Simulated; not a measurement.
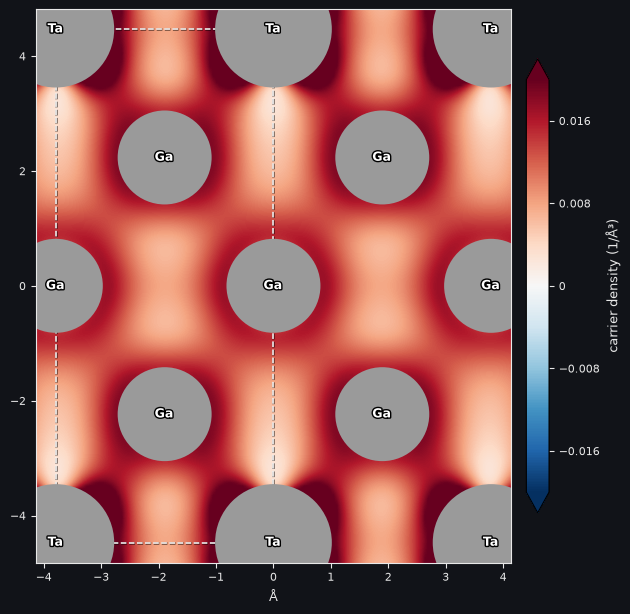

TaGa3. Where the extra electron sits when 0.2 electron is added to the 4-atom cell of the calculation (uniform compensating background, atoms fixed); the change of density for each carrier, counted positive where the carrier is: a map on the (100) plane of the conventional cell, with grey discs over the atomic cores. Cores are masked to 1.0 Å (Ta) and 0.8 Å (Ga).

Space group I4/mmm.

These are results of an electronic-structure code, DFT PBE, scalar-relativistic, plane waves, PAW, not measurements.

Core electrons are frozen (PAW), so the fields are smoothed inside the atomic spheres.

Q: Describe the change of density.

A: The added electron is spread through the whole cell, and no element is preferred much beyond its share of the volume, though the map shows lobes and thin regions outside the cores.
- Over the whole cell, outside the cores, it is densest at the edge of the masked core of Ta.
- The counter-flow of charge adds up to under 0.1 e for each carrier.
- These are shares of the net change, screening included; the states that take the carrier can be more concentrated.

Cost: of two timed runs behind this (inputs of 4 atoms), the shorter took 70 s of wall time and the longer 73 s, on one thread of Arm Neoverse N1. Launch command: `dft run input.yaml --threads 1 --pin off --max-ram 2560MiB --backend cpu --events-out ev --progress --plain --runs-dir out`. The hosts were shared, and the program was a development build.
